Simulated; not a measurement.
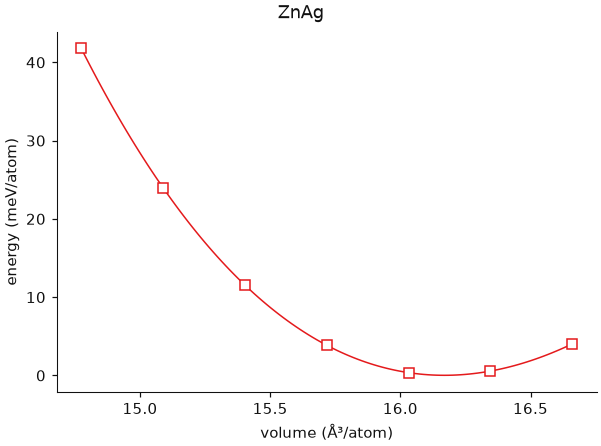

The figure shows the energy against volume for ZnAg, space group Pm-3m (No. 221).

Structure:
```cif
data_structure
_symmetry_space_group_name_H-M 'P 1'
_symmetry_Int_Tables_number 1
_cell_length_a 3.1560
_cell_length_b 3.1560
_cell_length_c 3.1560
_cell_angle_alpha 90.000
_cell_angle_beta 90.000
_cell_angle_gamma 90.000
_cell_volume 31.43
loop_
_atom_site_label
_atom_site_type_symbol
_atom_site_fract_x
_atom_site_fract_y
_atom_site_fract_z
_atom_site_occupancy
Ag1 Ag 0.00000 0.00000 0.00000 1
Zn1 Zn 0.50000 0.50000 0.50000 1
```

Method: all-electron LAPW DFT, no spin polarisation; energies at scaled volumes of the given cell, shape and fractions fixed, counted from the fit's minimum, third-order Birch-Murnaghan fit. Level: PBE.

k mesh 8×8×8; occupations Fermi–Dirac; smearing width 0.05 eV; potentials all electron LAPW, scalar relativistic; program settings basis error eV/atom 0.0005.

This calculation gives: equilibrium volume 16.17 Å³/atom and bulk modulus 91.8 GPa.

Now Ag is replaced by Cu on all its sites, which gives ZnCu in the same structure. The second calculation uses k mesh 9×9×9. Predict the effect.

The equilibrium volume falls from 16.17 to 13.04 Å³/atom (−19 %) and the bulk modulus rises from 91.8 to 113.6 GPa (+24 %).

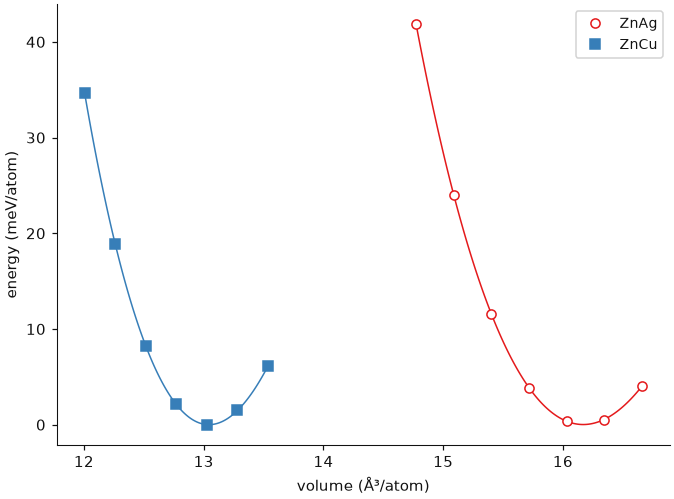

The two results together.

V0 and the bulk modulus come from third-order Birch–Murnaghan fits.

Of two timed runs behind this (PBE equation of state; inputs of 2 atoms), the shorter took 86 s of wall time and the longer 2.3 min, on one thread of Intel Xeon Platinum 8488C (Sapphire Rapids) or Intel Xeon at 2.5 GHz (Skylake/Cascade Lake). The hosts were shared with other jobs. The program was a development build.
